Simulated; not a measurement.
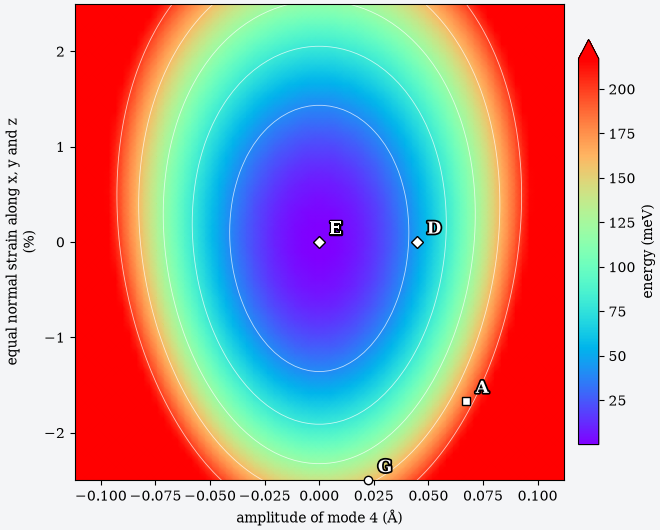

CoSi₂ (Fm-3m, No. 225; 3 atoms in the cell). The energy is mapped over a normal mode and a strain (zone-centre modes of the 3-atom cell of this scan) (x, y and z along the cube axes). Coordinates scanned: (1) amplitude of mode 4 (344 cm⁻¹), largest displacement in the unstrained cell; (2) equal normal strain along x, y and z. Nothing is relaxed (the pattern is fixed in fractional coordinates). Grid: 11 × 7 points; 42 points were computed and 35 follow by symmetry. Points are written as (first, second). Energies: meV per cell, counted from the lowest grid point. The runs have no spin polarisation; a magnetic state may lie lower. Level of theory: DFT PBEsol, scalar-relativistic, plane waves, PAW. Settings: cutoff 520 eV, k-mesh 14×14×14, gaussian smearing 0.15 eV, no spin polarisation.

Drawn: a smooth colour map with a few white contour lines, one colour for all values above the top of the scale, lettered points. Between grid points the surface is interpolated.

**Is D the lowest point of the computed grid?**

No. D lies 48 meV above the lowest grid point, which is at (0.000 Å, 0.00 %).

**What kind of point is each of A, D, E: minimum, saddle, maximum or slope?**

A: on a slope; D: on a slope; E: minimum. (In these two coordinates alone; a stationary point may lie a little off the grid point.)

PAW datasets: the set soft_1.

Time and hardware: the run behind this (3 atoms in its input) took 12 min (wall time) on 2 threads of Arm Neoverse N1. The command was `dft run input.yaml --threads 2 --pin off --max-ram 4096MiB --backend cpu --events-out ev --progress --plain --runs-dir out`. The host was shared, and the program was a development build.
